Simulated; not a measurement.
Single-point calculation of Zr5N6 (part 2 of 2)

Zr5N6 (slab, 11 atoms in the cell); DFT LDA, scalar-relativistic, plane waves, PAW, no spin polarisation; cutoff 420 eV, 12×12×1 k-mesh, Gaussian smearing of 0.1 eV. The structure derives from an entry of the Crystallography Open Database. It belongs to a series of runs on one base structure; here: functional: lda.

Geometry of the input (Å; fractional positions):
```
3.2489  0.0000  0.0000
-1.6245  2.8136  0.0000
0.0000  0.0000  28.2636
N  0.3333  0.6667  0.2654
Zr 0.6667  0.3333  0.3123
N  0.0000  0.0000  0.3592
Zr 0.3333  0.6667  0.4061
N  0.6667  0.3333  0.4531
Zr 0.0000  0.0000  0.5000
N  0.3333  0.6667  0.5469
Zr 0.6667  0.3333  0.5939
N  0.0000  0.0000  0.6408
Zr 0.3333  0.6667  0.6877
N  0.6667  0.3333  0.7346
```

Output, continued
```
  k-point 0: bands = ["-45.6194", "-45.5656", "-45.5199", "-44.2475", "-44.2475", "-24.3236", "-23.9586", "-23.5331", "-23.3914", "-23.3914", "-23.3488", "-23.3488", "-23.3231", "-23.3231", "-22.4498", "-22.4419", "-22.0102", "-22.0102", "-22.0102", "-22.0102", "-11.9809", "-11.3031", "-10.5915", "-10.1422", "-7.5747", "-7.5694", "-3.3842", "-2.2447", "-1.6303", "-1.6303", "-0.9472", "-0.9472", "-0.8987", "-0.0713", "-0.0713", "0.3658", "0.7383", "0.7383", "2.5476", "2.7721", "3.3855", "3.3855", "3.6232", "3.6232", "3.8651", "3.8902", "3.8902", "4.5266", "4.6389", "4.6389", "5.4400", "5.7163", "5.7163", "6.2508", "6.2508", "6.7243"]
  k-point 1: bands = ["-45.6118", "-45.5595", "-45.5152", "-44.2415", "-44.2415", "-24.2991", "-23.9505", "-23.5540", "-23.4433", "-23.4106", "-23.3973", "-23.3749", "-23.3612", "-23.3285", "-22.4373", "-22.4312", "-22.0685", "-22.0683", "-22.0220", "-22.0220", "-11.8710", "-11.2346", "-10.5788", "-10.2044", "-7.5656", "-7.5630", "-3.2575", "-2.2621", "-1.5741", "-1.5035", "-1.2599", "-0.9123", "-0.5930", "-0.3686", "-0.0821", "0.3719", "0.4361", "0.6222", "2.4329", "2.4888", "3.2554", "3.4365", "3.4961", "3.5840", "3.7616", "4.0713", "4.0900", "4.4822", "4.7842", "4.8212", "5.5171", "5.7389", "5.8391", "6.3290", "6.3803", "6.7009"]
  k-point 2: bands = ["-45.5905", "-45.5425", "-45.5026", "-44.2251", "-44.2251", "-24.2316", "-23.9413", "-23.6645", "-23.5796", "-23.5350", "-23.4585", "-23.4371", "-23.3948", "-23.3473", "-22.4060", "-22.4032", "-22.2232", "-22.2228", "-22.0540", "-22.0540", "-11.5825", "-11.0720", "-10.5609", "-10.3624", "-7.5303", "-7.5299", "-2.9177", "-2.2370", "-1.6021", "-1.4482", "-1.2242", "-0.8458", "-0.8020", "-0.5352", "-0.2338", "-0.1241", "0.2814", "0.3973", "2.0915", "2.2110", "2.7862", "3.3345", "3.4581", "3.4843", "3.6408", "4.1529", "4.4103", "4.4960", "5.2580", "5.2969", "5.3703", "6.0992", "6.1548", "6.6031", "6.7248", "6.9606"]
  k-point 18: bands = ["-45.4694", "-45.4605", "-45.4605", "-44.1459", "-44.1459", "-24.0967", "-24.0967", "-24.0521", "-23.9401", "-23.8716", "-23.8716", "-23.6078", "-23.6078", "-23.5574", "-22.5822", "-22.5816", "-22.5506", "-22.5506", "-22.2690", "-22.2690", "-10.8459", "-10.8459", "-10.4278", "-10.4267", "-7.1870", "-7.1870", "-2.3205", "-2.1335", "-2.1335", "-1.4551", "-1.4551", "-1.1001", "-1.1001", "-1.0755", "-0.7499", "-0.7499", "-0.5769", "-0.5687", "1.8880", "1.8893", "3.0344", "3.0344", "3.3774", "3.3774", "4.6526", "4.6526", "4.7493", "5.5308", "5.6563", "5.6563", "6.6552", "6.6552", "6.9036", "7.9231", "7.9231", "8.0377"]
```

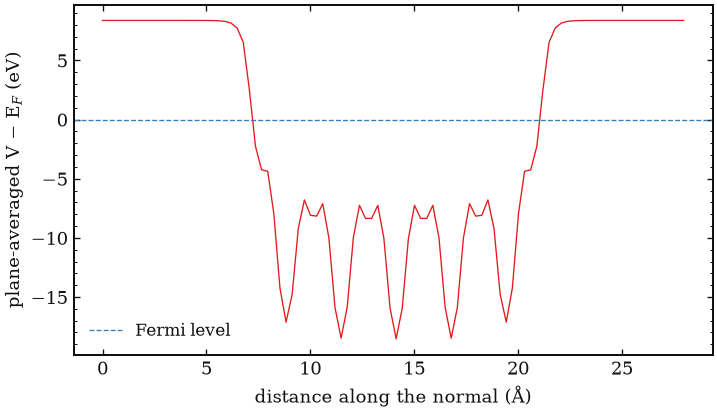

**Figure 1.** Plane average of the electrostatic potential energy of an electron across the cell, from the Fermi level. The vacuum level lies 8.37 eV above the Fermi level.

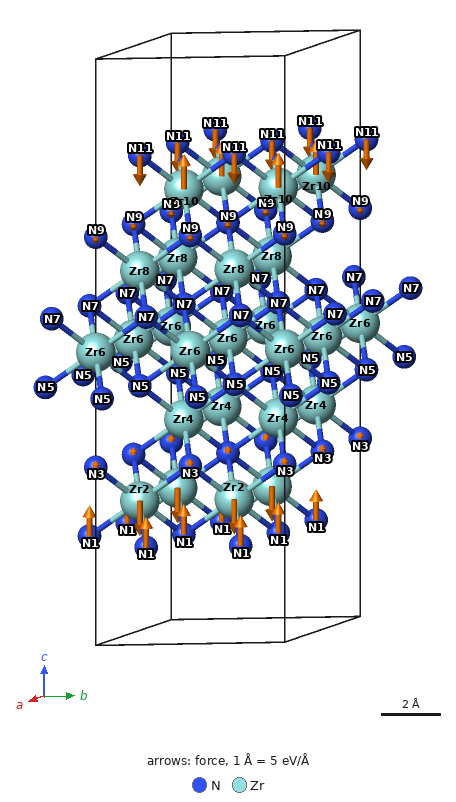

**Figure 2.** Forces on the atoms as orange arrows (ball-and-stick view of the 2 × 2 repeat of the cell, with the vacuum cut short, seen slightly off an axis; bonded neighbours outside the cell are drawn too; atoms are numbered from 1 in the order of the input); the smallest are left out. The largest act on Zr2, Zr10 (6.09 eV/Å); N1, N11 (5.34 eV/Å). The geometry is not a stationary point of this energy.

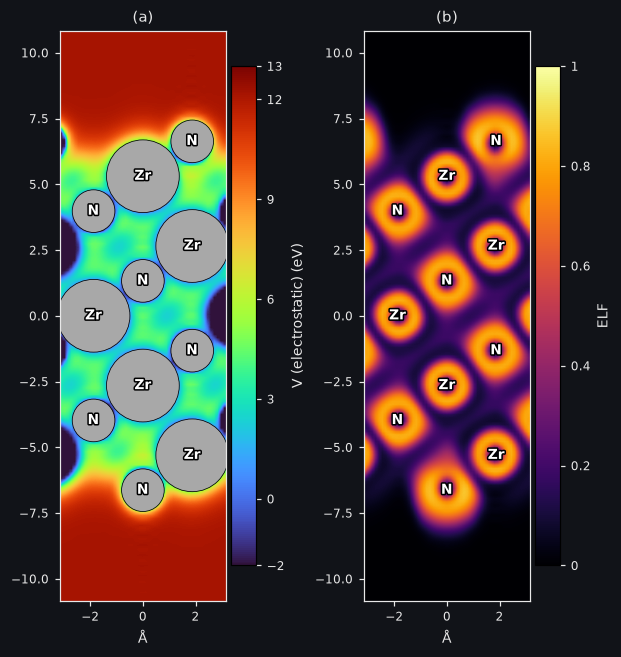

**Figure 3.** (a) electrostatic potential energy of an electron; (b) electron localisation function on the (110) plane of the calculation cell, a cut from vacuum to vacuum. Grey discs, where drawn, cover atomic cores. Zr–N (2.30 Å): the ELF peaks at about 0.80 in the valence shell of N, 0.7 Å from its nucleus, and drops to about 0.20 between the two atoms (a polar contact without a shared pair, in a metal). The strong features right at Zr lie inside the PAW spheres (semicore, d or f shells) and say nothing about bonding. The plotted fields are those of the smooth pseudo-waves, so they aren't physical inside the PAW spheres.

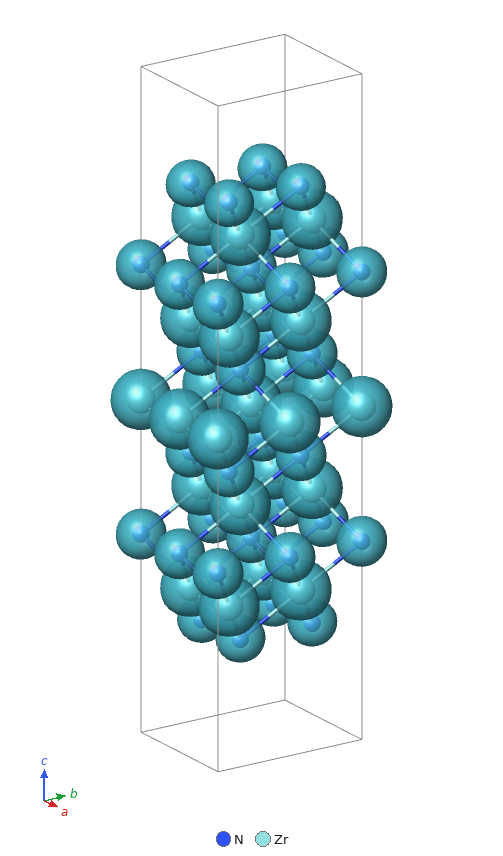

**Figure 4.** Isosurface of the valence charge density (pseudo) at 1 e/Å³ (cyan), seen slightly off an axis. Sticks mark near contacts. At this value the density breaks into separate islands; it holds about 60 % of the electrons treated as valence (semicore included). It is pinched off along the Zr–N (2.30 Å) contacts. On the grid the lowest density along these lines, outside the cores, is 0.46 e/Å³ (Zr–N, 2.30 Å).

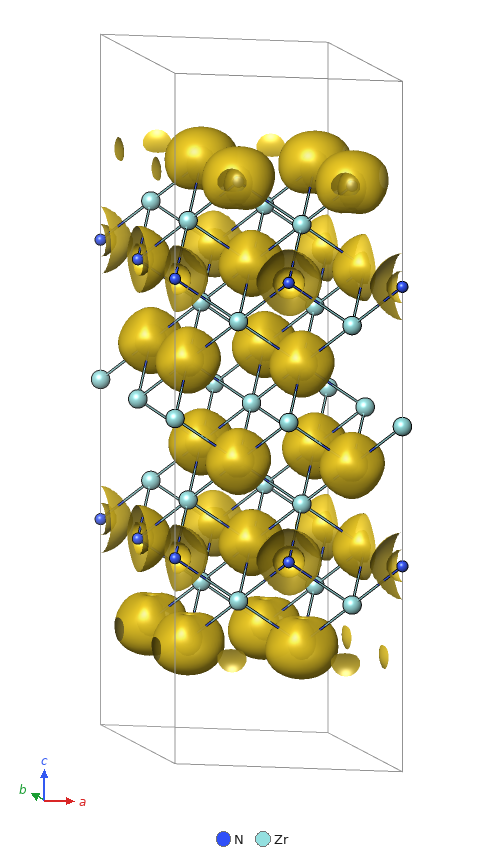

**Figure 5.** Isosurface of the ELF at 0.7 (yellow), seen slightly off an axis. Only the valence region is drawn (cores and ρ < 0.01 e/Å³ removed). Sticks mark near contacts. Values along some short contacts: Zr–N (2.30 Å): the ELF peaks at about 0.80 in the valence shell of N, 0.7 Å from its nucleus, and drops to about 0.15 between the two atoms (no shared pair; the contact is polar).

Key numbers

| quantity | value |
| --- | --- |
| outcome | converged |
| electrons treated | 90 |
| free energy | −22645.0501 eV |
| work function, top face | 8.37 eV |
| work function, bottom face | 8.37 eV |
| Fermi energy | 3.772 eV |
| gap on the k-point mesh | none (metallic) |
| work function (upper face) | 8.37 eV |
| largest force (length of the vector) | 6.088 eV/Å |
| hardware | 1 thread of Intel Xeon @ 2.90GHz (Ice Lake), 32 GiB of memory available, shared host |
| wall time | 32 s |
| peak memory | 0.58 GiB |

Notes

The program warns: the exchange-correlation potential is rough where the density is thin.
